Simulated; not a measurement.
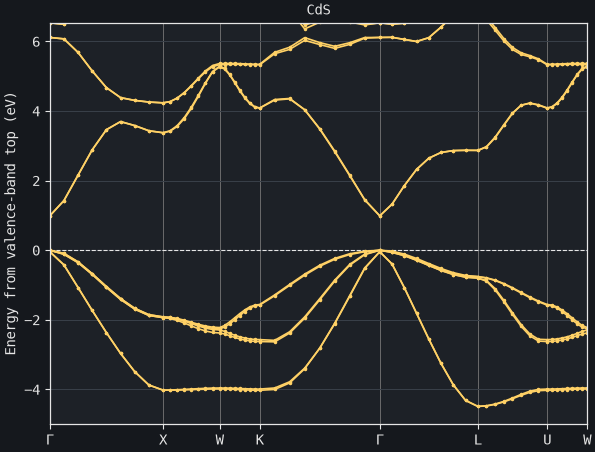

Describe the figure.

Band structure of zincblende CdS, space group F-43m, 2 atoms in the primitive cell (cubic a = 5.833 Å). Method: PBEsol, all-electron LAPW, relativistic spinors, spin-orbit coupling, no magnetisation, 6×6×6 k mesh, Fermi-Dirac smearing of 0.05 eV. Energies are counted from the top of the valence band. The path runs straight from each named point to the next.

The material is gapped. The gap along this path is 0.99 eV and direct: both edges lie at Γ. The valence-band top at Γ is fourfold; a twofold level follows 0.04 eV lower. The top valence band spans 2.2 eV and the lowest conduction band 4.3 eV. The direct gaps are 5.29 eV at X, 5.64 eV at K and 3.63 eV at L.

LDA, GGA and most meta-GGA functionals understate gaps. The usual form of CdS is wurtzite, though both occur.

Cost: the PBEsol band structure with spin-orbit coupling behind this (2 atoms in its input) needed 54 s of wall time on one thread of Arm Neoverse V2, with a peak memory of 0.41 GiB. The host was shared, so the time is rough. The program was a development build.
